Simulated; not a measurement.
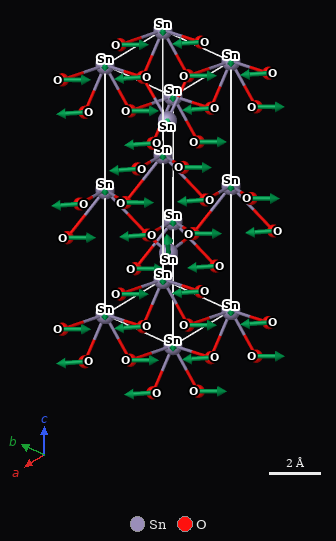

A relaxation of a crystal of SnO (built on the database_36 type) (coarse preliminary run). The starting structure is drawn; green arrows show the displacements (the part carried along by the change of the cell is left out), 3 times their true length.

The picture is a ball-and-stick view of the cell of the calculation, seen from a free direction.

Case: structure reported for this formula (Cmc2_1, No. 36).

Level of theory: DFT PBE, scalar-relativistic, plane waves, PAW. Settings: plane-wave cutoff 420 eV; k-point mesh 4 × 4 × 2; occupations gaussian; smearing width 0.1 eV; no spin polarisation; cell and atoms relaxed; force threshold 0.04 eV/Å; at most 70 steps.

What happened in the run?

The largest moves relative to the cell, 0.38 Å, are those of O atoms. By element the largest moves are O 0.38 Å, Sn 0.34 Å. The drawn cell changes as follows: a = b 3.799 → 3.866 Å (+1.8 %), c 11.120 → 10.280 Å (−7.6 %), γ 97.7° → 90.0°; the volume changes by −3.4 %. Some distances before and after: O–O 1.800 → 2.732 Å, O–Sn 2.765 → 2.255 Å, O–Sn 2.527 → 2.255 Å, O–Sn 1.992 → 2.255 Å. New near contacts form: O–Sn (2.77 → 2.25 Å). Bond angles that change, for instance: Sn–O–Sn 127.7° → 105.4°, Sn–O–Sn 108.3° → 118.0°, O–Sn–O 108.3° → 118.0°. The space group (tolerance 0.01 Å) goes from Cmc2_1 (No. 36) to P4/nmm (No. 129). Over 5 accepted moves (7 points after the start) the energy falls by 944 meV per atom. Largest force component: 8.8 eV/Å at the start, 0.0044 eV/Å at the end. The pressure goes from 9.96 to 0.00 GPa. The SCF was repeated twice at an unchanged geometry on a basis and grid sized afresh for the cell, which shifted the energy by 3.3 meV per atom at most.

The PBE cell relaxation behind this (8 atoms in its input) needed 67 s of wall time on one thread of Intel Xeon Platinum 8375C (Ice Lake), with a peak memory of 0.45 GiB. Launch command: `dft run input.yaml --threads 1 --pin off --max-ram 2560MiB --backend cpu --events-out ev --progress --plain --runs-dir out`. The host was shared, so the time is rough. The program was a development build.
